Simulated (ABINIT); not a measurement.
## C: dielectric calculation (part 3 of 3)

C (P6₃/mmc, 4 atoms in the cell); Kohn-Sham DFT of a periodic cell, PBE, PseudoDojo NC SR PBE v0.4.1 standard, no spin polarisation (ABINIT 10.8.3); cutoff 843.55 eV, 8×8×4 k-mesh, fixed occupations. The structure derives from an entry of the Crystallography Open Database.

Geometry of the input (Å; fractional positions):
```
2.5221  0.0000  0.0000
-1.2611  2.1842  0.0000
0.0000  0.0000  4.1186
C  0.6667  0.3333  0.9375
C  0.3333  0.6667  0.4375
C  0.6667  0.3333  0.5625
C  0.3333  0.6667  0.0625
```

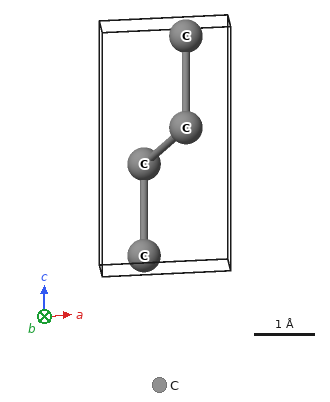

The structure (ball-and-stick view of the cell of the calculation, seen at an oblique angle). An atom can appear more than once, as a periodic image.

### File anaddb.abo, continued
```
 The violation of the charge neutrality conditions
 by the effective charges is as follows :
    atom        electric field
 displacement     direction
       1               1       -0.030595        0.000000
       1               2        0.000000        0.000000
       1               3        0.000000        0.000000
       2               1       -0.000000        0.000000
       2               2       -0.030595        0.000000
       2               3        0.000000        0.000000
       3               1        0.000000        0.000000
       3               2        0.000000        0.000000
       3               3       -0.004619        0.000000

 Effective charge tensors after
 imposition of the charge neutrality (if requested by user),
 and eventual restriction to some part :
   atom    displacement
         1         1    0.000000E+00    0.000000E+00    0.000000E+00
         1         2    0.000000E+00    0.000000E+00    0.000000E+00
         1         3    0.000000E+00    0.000000E+00    0.000000E+00
         2         1    0.000000E+00    0.000000E+00    0.000000E+00
         2         2    0.000000E+00    0.000000E+00    0.000000E+00
         2         3    0.000000E+00    0.000000E+00    0.000000E+00
         3         1    0.000000E+00    0.000000E+00    0.000000E+00
         3         2    0.000000E+00    0.000000E+00    0.000000E+00
         3         3    0.000000E+00    0.000000E+00    0.000000E+00
         4         1    0.000000E+00    0.000000E+00    0.000000E+00
         4         2    0.000000E+00    0.000000E+00    0.000000E+00
         4         3    0.000000E+00    0.000000E+00    0.000000E+00
 Now, the imaginary part of the dynamical matrix is zeroed

================================================================================

 anaddb : the run completed successfully.
```
